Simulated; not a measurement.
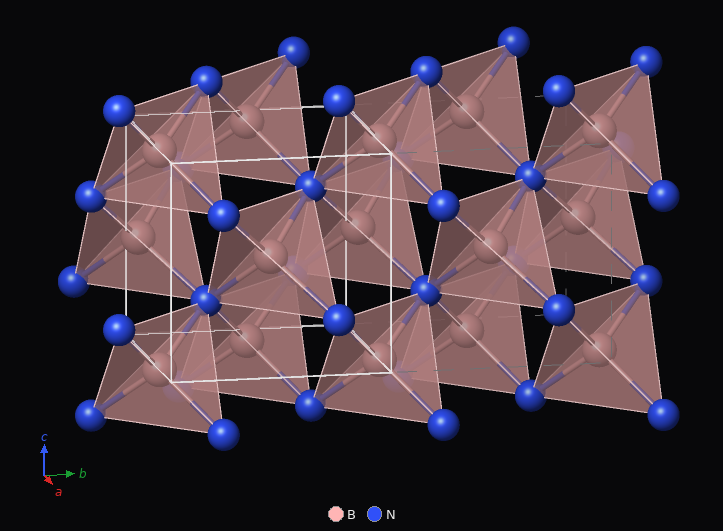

A polyhedral picture of a crystal structure, seen slightly off an axis. Shown are 1×2×1 repeats of the conventional unit cell, one of them outlined in solid lines. Some atoms of the next cells are drawn as well.

BN, space group C222_1 (No. 20), a = 3.63 Å, b = 3.63 Å, c = 3.63 Å, α = 90.00°, β = 90.00°, γ = 90.00°.

Setup: DFT PBE, scalar-relativistic, plane waves, PAW; wavefunction cutoff 420 eV, k-points about 0.29 Å⁻¹ apart, Gaussian smearing of 0.05 eV, no spin polarisation.

How large a gap does the method give, if there is one?

Answer. An insulator at this level, with a gap of 4.38 eV on the k-mesh (the true edges may lie between mesh points, so the gap can be somewhat smaller).

How far is the cell from zero pressure?

Answer. The computed pressure is -0.5 GPa (stretched: it would shrink).

Its origin is a structure listed in the Materials Project. The cell was then strained or its atoms displaced on purpose. It was run through an electronic-structure code as a DFT input.

At this level of theory the run's own cell isn't at rest (force components up to 1.1 eV/Å), so its distances can differ from those at equilibrium, the more so the softer the solid.

The PBE single point behind this (4 atoms in its input) took 2 s (wall time) on 2 threads of Arm Neoverse V2, with a peak memory of 0.32 GiB. The command was `dft run input.yaml --threads 2 --pin off --max-ram 5120MiB --backend cpu --events-out ev --progress --plain --runs-dir out`. The host was shared with other jobs. The program was a development build.
